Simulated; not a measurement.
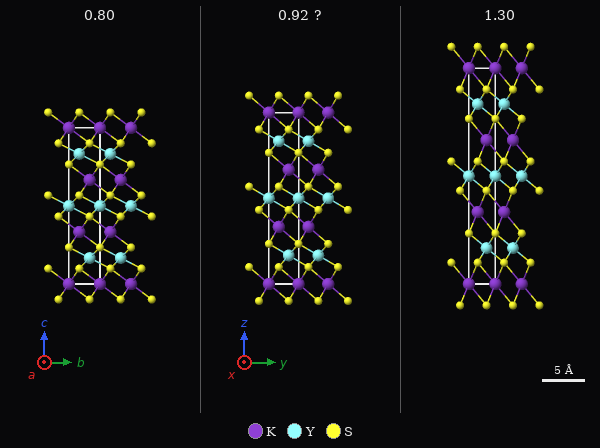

A scan of solid KYS2 (R-3m): the ratio of the cell's length along z to its lengths across, counted as 1 for the reference, is changed at fixed volume (a c/a path), with the atoms kept at their fractional coordinates. x, y and z are the Cartesian axes of the input. Style: ball-and-stick. Shown: the conventional cell (3 times the calculation's cell), repeated 2 × 2 × 1 with one cell outlined, along the a axis. Lengths and directions refer to the drawn axes.

Computed with DFT PBEsol, scalar-relativistic, plane waves, PAW. (plane-wave cutoff 420 eV; k-point mesh 9 × 9 × 9; occupations gaussian; smearing width 0.05 eV; no spin polarisation). Energies (free energies at the smearing named) are counted from the cell as listed in its source, which wasn't relaxed.

```tsv
axial ratio over its reference value	ΔE (meV/atom)
0.80	124.5
0.85	70.9
0.92	?
0.96	5.3
1.00	0.0
1.05	7.2
1.10	29.6
1.20	117.5
1.30	259.5
```

Estimate the missing energy from the other rows, and compare with the calculation.

A straight line between the two neighbours gives 29.2 meV/atom. A cubic through the four nearest rows (0.80, 0.85, 0.96, 1.00) gives, with Lagrange weights, (−0.1400)(124.5) + (0.4655)(70.9) + (0.9545)(5.3) + (−0.2800)(0.0) = 20.6 meV/atom. The calculation gives 20.5 meV/atom, so the cubic is 0.1 meV/atom too high and the straight line 8.7 meV/atom too high, as the curve bends upwards here.

The whole profile:

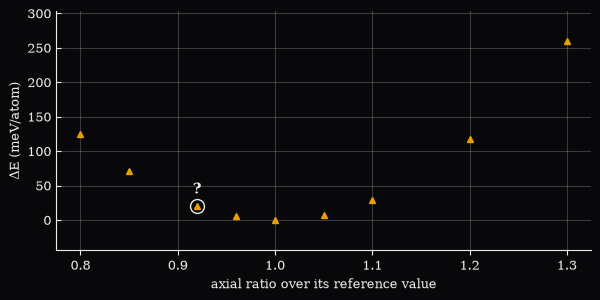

Timing: 9 of the runs behind this (PBEsol single point; inputs of 4 atoms) needed 4.5 to 5.8 s of wall time each (median 4.8 s), on one thread (processor not recorded). Launch command: `dft run input.yaml --threads 1 --pin off --max-ram 1228MiB --backend cpu --events-out ev --progress --plain --runs-dir out`. The program was a development build.
